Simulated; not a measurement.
Read the following structure.

```yaml
crystal:
  lattice:
    - [4.71223, 0.00000, 0.00000]
    - [0.00000, 4.71223, 0.00000]
    - [0.00000, 0.00000, 6.47000]
  atoms:
    - { symbol: Bi, position: [0.00000, 0.00000, 0.00000] }
    - { symbol: Te, position: [0.00000, 0.00000, 0.50000] }
    - { symbol: Bi, position: [0.50000, 0.50000, 0.50000] }
    - { symbol: Te, position: [0.50000, 0.50000, 0.00000] }
```

Question: What would you see if this were drawn?

Answer: The solid is BiTe. The symmetry is that of I4/mmm (No. 139), on a body-centred tetragonal lattice. Content of the cell: 2 Bi, 2 Te (Z = 2). Bi is linked to six Te in an octahedral arrangement at 3.23 to 3.33 Å. Te is linked to six Bi in an octahedral arrangement at 3.23 to 3.33 Å. The bonds build a three-dimensional framework.

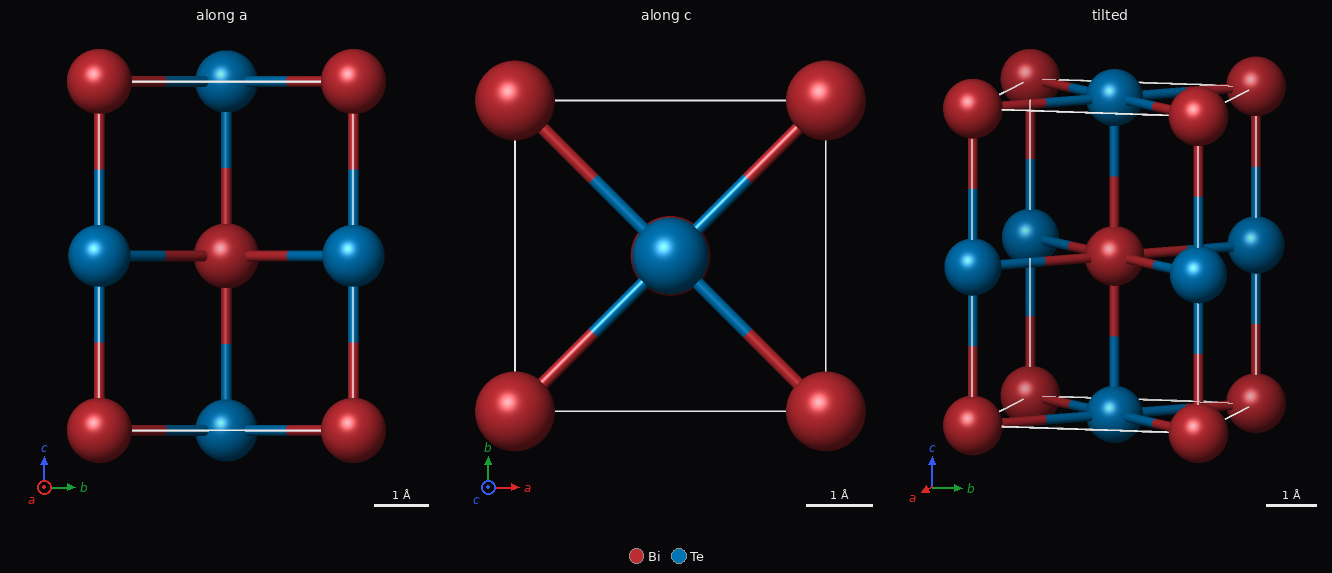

An orthographic ball-and-stick view of the structure, along the a axis, along the c axis and slightly off an axis. The conventional unit cell is outlined; an atom on or near a face, edge or corner is repeated at each equivalent position. Colours: bismuth red, tellurium blue.

The model was built from a structure as deposited in the Crystallography Open Database. The cell was then strained or its atoms displaced on purpose. It was the input of a calculation with the program.

Run time: the PBEsol single point behind this (2 atoms in its input) needed 6.6 s on one thread (processor not recorded). The program was a development build.
